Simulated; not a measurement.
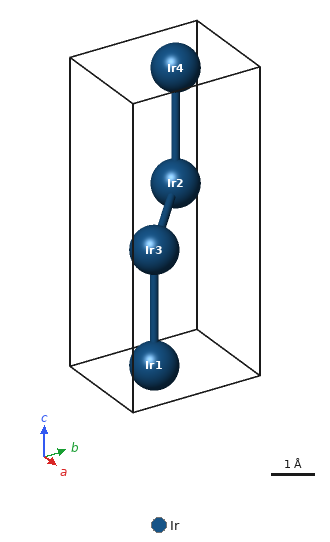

**Figure 1.** The input geometry (ball-and-stick view of the cell of the calculation, seen slightly off an axis; atoms are numbered from 1 in the order of the input). Near neighbours in the crystal (not all of them lie inside the picture): Ir has 4 Ir at 2.77 to 2.79 Å.

## Single-point calculation, with input and output: Ir

System: Ir (P6₃/mmc, 4 atoms in the cell).
Method: DFT PBE, scalar-relativistic, plane waves, PAW, no spin polarisation.

The structure was made by swapping elements on the sites of another compound; it need not be a known phase. It belongs to a series of runs on one base structure; here: Ge -> Ir on all its sites. Figures and captions count atoms from 1; the log counts them from 0 in places.

## What the program printed
```
Engine: dft, aarch64-unknown-linux-gnu
Pseudopotentials: kind: paw
Pseudopotential: Ir, paw, valence charge 17, recommended cutoff 420 eV (normal), Ir.paw
Functional definition: PBE
  parameter kappa = 0.804
  parameter beta = 0.06672455060314922
  exchange = pbe_x(kappa = kappa, mu = beta*pi^2/3)
  correlation = pbe_c(beta = beta)
Crystal: 4 atoms, lattice volume = 132.055 Å³
Basis set: ecut = 420 eV, 2575 PW (Γ), exchange–correlation on 64×64×100 points (8 copies of the dense FFT grid, shifted against one another)
Bands: 41, of which v1, the nominal top of the filled ones, is band 34 counted from 1 (33 counted from 0)
Symmetry: 24 space group operations
Space group: P63/mmc (ITA 194), of the structure as read, at distance tolerance 5.1e-5 Å
k-points: 21 of 144
Non-local potential: Ir, projectors of the file, l = 0: 3, l = 1: 2, l = 2: 2, l = 3: 1
PAW form: soft (Blöchl's): semilocal exchange-correlation on the pseudo side does not see the compensation charge
PAW one-centre angular grid: Ir, 590 points (default); XC on 64 Gauss nodes
Initial density: superposition of atomic densities (neutral atoms: chi_scale 0, normalization atom), corrected by the library's trained network
Initial wavefunctions: pseudopotential atomic-orbital guess
Functional: x = pbe(κ = 0.804, μ = 0.2195149727645171), c = pbe(β = 0.06672455060314922)
SCF iter   1: F=—  HF=-47731.351360 eV  |F-HF|=—  |Δ(HF+E_count)|=         —  Δρ=4.27e-3  dr2=2.68e-2  ethr=1.77e-3  ⟨swp⟩=4.8  Hψ=2972  notcnv=0
preconditioner: auto → LDOS  [metal: Δε(μ)=0.013 eV  Ē_g=3.535 eV  σ=0.100 eV  W_gap=0.07  n_scr=34 (ndim 8)  ℏωp=19.4 eV  f_vac=0.136  D(μ)=12.81/eV (n_scr^D=146)  β→1.0]
SCF iter   2: F=—  HF=-47731.355092 eV  |F-HF|=—  |Δ(HF+E_count)|=   3.73e-3  Δρ=1.79e-3  dr2=2.83e-3  ethr=3.95e-5  ⟨swp⟩=2.0  Hψ=1503  notcnv=0  defer=4
SCF iter   3: F=—  HF=-47731.355180 eV  |F-HF|=—  |Δ(HF+E_count)|=   8.82e-5  Δρ=6.23e-4  dr2=7.46e-4  ethr=4.16e-6  ⟨swp⟩=2.0  Hψ=1491  notcnv=0  defer=4
SCF iter   4: F=—  HF=-47731.355115 eV  |F-HF|=—  |Δ(HF+E_count)|=   6.51e-5  Δρ=2.78e-4  dr2=1.09e-4  ethr=1.10e-6  ⟨swp⟩=2.0  Hψ=1219  notcnv=0  defer=4
SCF iter   5: F=—  HF=-47731.355101 eV  |F-HF|=—  |Δ(HF+E_count)|=   1.41e-5  Δρ=6.95e-5  dr2=5.75e-6  ethr=1.60e-7  ⟨swp⟩=2.0  Hψ=1225  notcnv=0  defer=4
SCF iter   6: F=—  HF=-47731.355057 eV  |F-HF|=—  |Δ(HF+E_count)|=   4.41e-5  Δρ=1.31e-5  dr2=1.74e-7  ethr=8.46e-9  ⟨swp⟩=2.0  Hψ=1241  notcnv=0  defer=4
SCF iter   7: F=-47731.355057 eV  HF=-47731.355057 eV  |F-HF|=1.44e-8  |Δ(HF+E_count)|=   2.53e-7  Δρ=4.96e-6  dr2=3.25e-8  ethr=1.47e-10  ⟨swp⟩=6.0  Hψ=3105  notcnv=0
SCF 1 converged in 7 iterations: F = -47731.355057 eV  dr2 = 3.25e-8
  greatest PAW one-centre occupation: 1.000 electrons in one spin orbital (limit 2), on the Ir atom at site 3 (counted from 0), in its partial waves of l = 0
SCF converged after 7 iterations
Free energy (F): -47731.355057 eV
Harris-Foulkes:  -47731.355057 eV  (|F-HF|=1.44e-8)
Internal energy: -47731.290395 eV  (E = F + TS)
E sigma→0 (E₀):  -47731.322726 eV
Entropy (-TS):   -0.064662 eV (-16.166 meV/atom)
Fermi energy:    7.824498 eV
--- Per-component energies (eV) ---
  E_band       = -1447.628184
  E_kinetic    = 2452.995576
  E_local      = -9021.285379  (includes V_loc(G=0)·N_el)
  E_nonlocal   = 297.874186
  E_hartree    = 3459.330280
  E_xc         = -1048.451286
  E_vxc        = -1168.064289  (∫ρ·V_xc dr)
  E_paw        = -36893.385287  (= ΣΔE_a)
  E_vpaw       = -927.806594  (= ΣTr[D̂ρ^β])
  E_aug_tail   = 0.000251  (compensation charges beyond the density's cutoff)
  E_ewald      = -6978.368736
  E_smearing   = -0.064662  (= −TS)
  E_closure    = -0.000000  (closes the sum)
  Σ components = -47731.355057   (vs F -47731.355057, Δ=0.00e0)
--- Forces (eV/Å), atoms counted from 1 ---
  atom   1  Ir     0.00000000    -0.00000000    -0.11300400
  atom   2  Ir    -0.00000000     0.00000000    -0.11300400
  atom   3  Ir     0.00000000    -0.00000000     0.11300400
  atom   4  Ir    -0.00000000     0.00000000     0.11300400
  max |Σ_I F_I| component: 1.39e-17 eV/Å
--- Stress (GPa, compression-positive) ---
      -25.175714      -0.000000       0.000000
       -0.000000     -25.175714       0.000000
        0.000000       0.000000     -25.873883
  P = ⅓ Tr σ = -25.4084 GPa (-254.084 kbar)
--- Band table (eV; the first three rows and the last of 21) ---
  k-point 0: bands = ["-84.0102", "-84.0031", "-83.9866", "-83.9794", "-40.9209", "-40.9209", "-40.9073", "-40.9073", "-40.8875", "-40.8729", "-40.7402", "-40.7346", "-40.7346", "-40.7244", "-40.7210", "-40.7210", "2.5191", "3.9331", "4.8839", "4.8839", "4.9631", "4.9631", "4.9778", "5.1423", "5.2903", "5.2903", "5.5773", "5.5773", "6.7979", "6.7979", "6.9123", "7.1710", "7.1710", "7.2728", "7.9314", "7.9314", "8.1286", "8.1286", "8.7156", "14.3493", "14.3493"]
  k-point 1: bands = ["-84.0094", "-84.0045", "-83.9852", "-83.9802", "-40.9190", "-40.9190", "-40.9094", "-40.9094", "-40.8855", "-40.8752", "-40.7377", "-40.7325", "-40.7325", "-40.7266", "-40.7229", "-40.7229", "2.6909", "3.6853", "4.9297", "4.9297", "5.0279", "5.0279", "5.0332", "5.1458", "5.2298", "5.2298", "5.4740", "5.4740", "6.8091", "6.8746", "6.8804", "6.8804", "7.1536", "7.1536", "7.9434", "7.9434", "8.0920", "8.0920", "9.7561", "13.9885", "14.6247"]
  k-point 2: bands = ["-84.0072", "-84.0072", "-83.9825", "-83.9825", "-40.9144", "-40.9144", "-40.9144", "-40.9144", "-40.8804", "-40.8804", "-40.7320", "-40.7320", "-40.7276", "-40.7276", "-40.7276", "-40.7276", "3.1495", "3.1495", "5.0425", "5.0425", "5.0425", "5.0425", "5.1208", "5.1208", "5.2629", "5.2629", "5.2629", "5.2629", "6.6818", "6.6818", "7.0462", "7.0462", "7.0462", "7.0462", "8.0074", "8.0074", "8.0074", "8.0074", "11.7006", "11.7006", "15.3686"]
  k-point 20: bands = ["-83.9984", "-83.9984", "-83.9913", "-83.9913", "-40.9366", "-40.9366", "-40.9139", "-40.9139", "-40.8562", "-40.8562", "-40.7806", "-40.7806", "-40.7057", "-40.7057", "-40.7043", "-40.7043", "4.6145", "4.6145", "4.7187", "4.7187", "4.8588", "4.8588", "5.0777", "5.0777", "5.4810", "5.4810", "5.7008", "5.7008", "6.6255", "6.6255", "6.6998", "6.6998", "7.9078", "7.9078", "8.1964", "8.1964", "8.4868", "8.4868", "8.9322", "8.9322", "10.5699"]
```

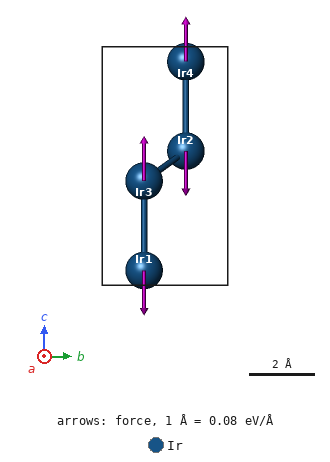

**Figure 2.** Forces on the atoms as pink arrows (ball-and-stick view of the cell of the calculation, along the a axis; atoms are numbered from 1 in the order of the input). The largest act on all 4 Ir atoms (0.11 eV/Å). The geometry is not a stationary point of this energy.

The run was set up as follows.

## Input file
```yaml
crystal:
  lattice:
    - [4.5218992526, 0.0, 0.0]
    - [-2.2609496263, 3.9160796261, 0.0]
    - [0.0, 0.0, 7.4573113924]
  atoms:
    - { symbol: Ir, position: [0.6666666667, 0.3333333333, 0.0627911808] }
    - { symbol: Ir, position: [0.3333333333, 0.6666666667, 0.5627911808] }
    - { symbol: Ir, position: [0.6666666667, 0.3333333333, 0.4372088192] }
    - { symbol: Ir, position: [0.3333333333, 0.6666666667, 0.9372088192] }
basis:
  ecutwfc: 420
kpoints:
  mp_grid: { grid: [6, 6, 4] }
hamiltonian:
  xc: pbe
scf:
  occupations: { method: gaussian, width: 0.1 }
output:
  forces: true
  stress: true
  eigenvalues: true
```

Command:
```bash
dft run input.yaml --threads 1 --pin off --max-ram 2560MiB --backend cpu --events-out ev --progress --plain --runs-dir out
```

## Key numbers

| quantity | value |
| --- | --- |
| outcome | converged |
| space group (tolerance 0.01 Å) | P6₃/mmc (194) |
| electrons treated | 68 |
| free energy | −47731.3551 eV |
| Fermi energy | 7.824 eV |
| gap on the k-point mesh | none (metallic) |
| pressure | −25.41 GPa |
| largest force (length of the vector) | 0.113 eV/Å |
| hardware | 1 thread of Arm Neoverse V2, 24 GiB of memory available, shared host |
| wall time | 4.3 s |
| peak memory | 0.38 GiB |

## Remarks

Spin–orbit coupling is left out, which matters for Ir. The cell is under a tension of 25 GPa at this level, so it is not at its volume of zero pressure.
